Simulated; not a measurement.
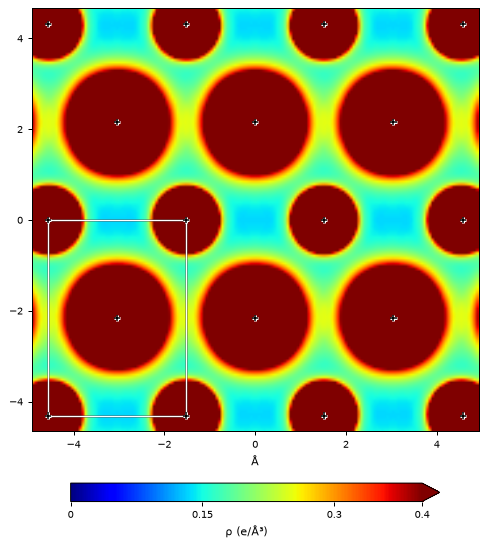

The valence pseudo-density on a plane through atoms (crosses mark nuclei in the plane).

Method: DFT LDA, scalar-relativistic, plane waves, PAW.

Candidates:
A. RbAu, a = 3.90 Å, b = 3.90 Å, c = 3.90 Å, α = 90.00°, β = 90.00°, γ = 90.00°. Space group Pm-3m.
B. MgRh, a = 3.05 Å, b = 3.05 Å, c = 3.05 Å, α = 90.00°, β = 90.00°, γ = 90.00°. Space group Pm-3m; computed without spin polarisation.

Which system is this?

Answer. Candidate B: MgRh on the (011̄) plane of the conventional cell, which holds Mg and Rh. Mg–Rh (2.64 Å): the density is about 0.27 e/Å³ at the midpoint.

Cost: of two timed runs behind this (LDA cell relaxation), the shorter took 15 s of wall time and the longer 27 s, on one thread of Arm Neoverse V1 or Arm Neoverse V2. Shared hosts; development build.
